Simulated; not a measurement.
## Electronic structure of VO2 in real space

```
CELL_PARAMETERS angstrom
2.49139 1.43856 -0.03209
-2.49139 1.43856 0.03209
0.17832 0.00000 13.49653
ATOMIC_POSITIONS crystal
V 0.00000 0.00000 0.00000
V 0.66667 0.33333 0.33333
V 0.33333 0.66667 0.66667
O 0.00006 0.99994 0.25970
O 0.66673 0.33327 0.59303
O 0.33340 0.66660 0.92636
O 0.66660 0.33340 0.07364
O 0.33327 0.66673 0.40697
O 0.99994 0.00006 0.74030
```

Space group R-3m (the run itself found C2/m); a cell that goes back to a database of computed crystals (as listed there, or changed since), not necessarily the ambient phase; spin-polarised.

Computed with an electronic-structure code, Kohn-Sham DFT of a periodic cell, RPBE with D4, built-in PAW.

The density is the valence pseudo-density of a PAW calculation; it isn't the true density close to the nuclei.

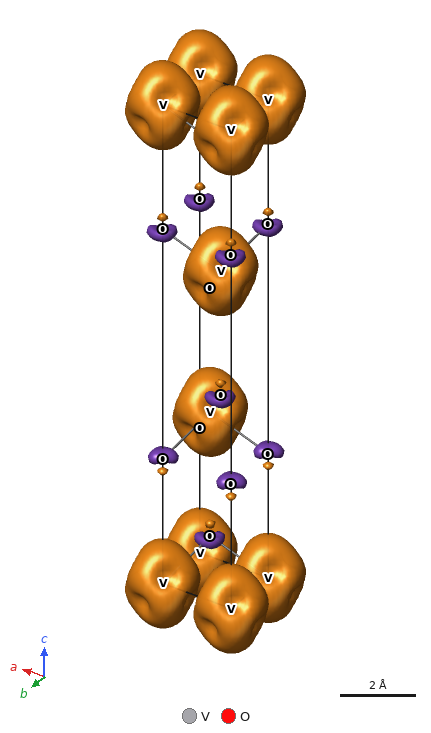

Figure 1. Isosurfaces of the spin density at +0.04 (orange) and −0.04 e/Å³ (purple), seen at an oblique angle. Sticks mark near contacts.

Question: Where is the spin, and how is it ordered?

Answer: The largest spin moments sit on V: +0.8 μB (×3) in one cell of 9 atoms: parallel main moments, as the calculation's own cell holds one site of this kind. The cell of the calculation (3 atoms) carries 1.0 μB of net spin moment.

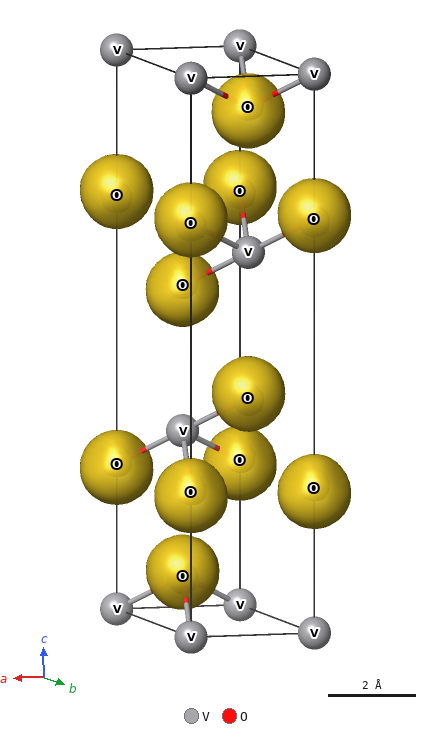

Figure 2. Isosurface of the electron localisation function at 0.7 (yellow), seen at an oblique angle. Core shells and regions of very low density are left out. Sticks mark near contacts.

Question: Describe the localisation domains.

Answer: At this value the surface marks out six regions wrapped around O (the valence shell of each), counted in one cell of 9 atoms. Any copies at cell faces, edges or corners count once.


V–O (1.94 Å): the ELF peaks at about 0.80 in the valence shell of O, 0.6 Å from its nucleus, and is about 0.20 at the midpoint; no localised pair shows between them.

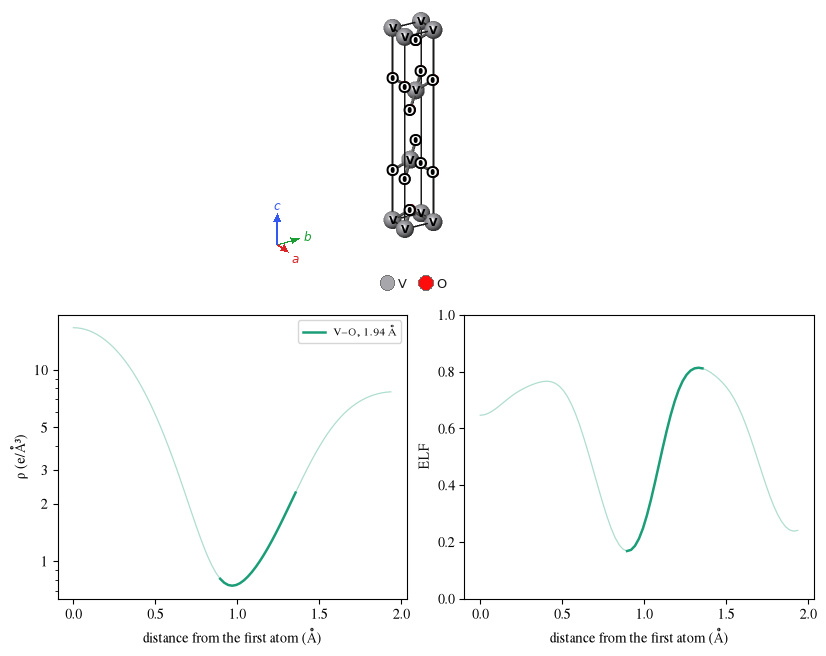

Figure 3. Valence electron density and electron localisation function along straight lines between neighbouring atoms. Thin, pale parts lie inside the atomic spheres. The structure is drawn too.

Question: What can be read from the curves?

Answer: V–O (1.94 Å): ρ is about 0.74 e/Å³ halfway; the ELF peaks at about 0.80 in the valence shell of O, 0.6 Å from its nucleus, and is about 0.20 at the midpoint: no localised pair shows between them.

Question: Does the calculation make it a metal, or give it a gap?

Answer: It has no gap at the Fermi level in this calculation; for some compounds with open d or f shells that is a failure of the functional, or of the magnetic order tried, and not a property.

Timing: the RPBE+D4 cell relaxation behind this (3 atoms in its input) took 3.2 min of wall time on 2 threads of Intel Xeon at 2.5 GHz (Skylake/Cascade Lake), with a peak memory of 0.51 GiB. Launch command: `dft run input.yaml --threads 2 --pin off --max-ram 5632MiB --backend cpu --events-out ev --progress --plain --runs-dir out`. The host was shared, so the time is rough. The program was a development build.
